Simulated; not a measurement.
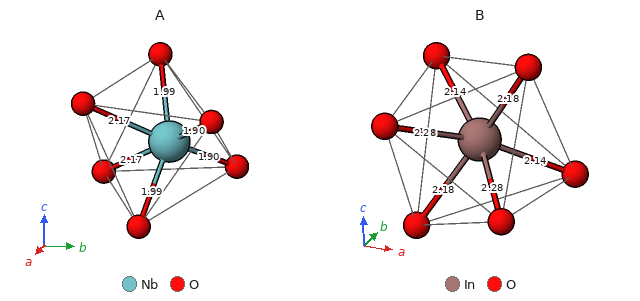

Sites of one shape (octahedron) in NbInO4, P2/c. Continuous shape measures are computed against ideal polyhedra (0 is ideal; above about 3 the distortion is strong). Origin: coordinates from a relaxation with the program, DFT PBE, scalar-relativistic, plane waves, PAW.

**Rank the polyhedra from the most regular to the most distorted, by the shape measure S.**

B (InO6, S = 0.65, bonds 2.14 to 2.28 Å), A (NbO6, S = 1.03, bonds 1.90 to 2.17 Å).

Cost: the PBE cell relaxation behind this (12 atoms in its input) took 46 s of wall time on 4 threads of AMD EPYC 9R14 (Zen 4), with a peak memory of 0.88 GiB. The host was shared, so the time is rough. The program was a development build.
